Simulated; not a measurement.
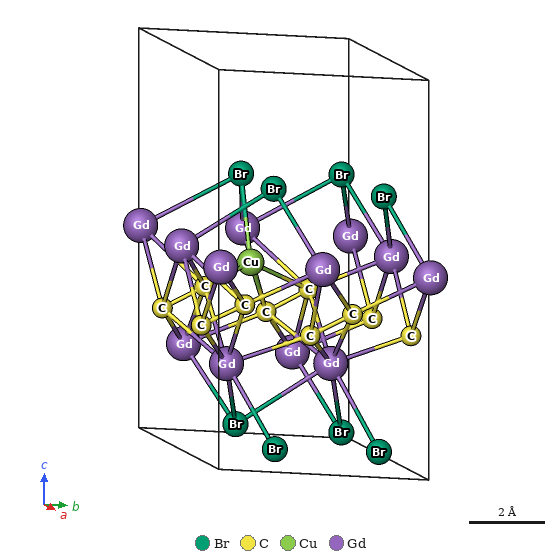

View slightly off an axis, drawn as a ball-and-stick model. The supercell is outlined; an atom on or near a face, edge or corner is repeated at each equivalent position. The host is GdCBr, in a cell of 24 sites, and the cell is neutral.

### Where does the cell differ from the host, and how?

Copper on a gadolinium site (a substitutional impurity). It is bonded to three C and one Br (about 1.9 to 2.4 Å to C, 2.5 Å to Br).

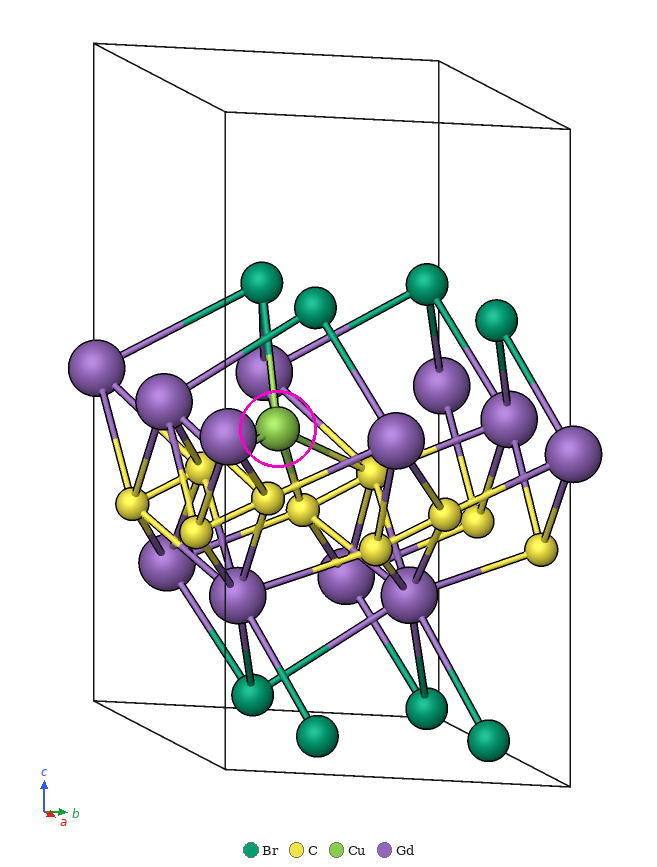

The same cell with a ring at the defect's site.

The atoms were relaxed in the host's cell with DFT PBE, scalar-relativistic, plane waves, PAW.

The PBE relaxation behind this (24 atoms in its input) needed 11 min (wall time) on 8 threads of Arm Neoverse V2, with a peak memory of 4.1 GiB. The machine was shared, so the time is rough. The program was a development build.
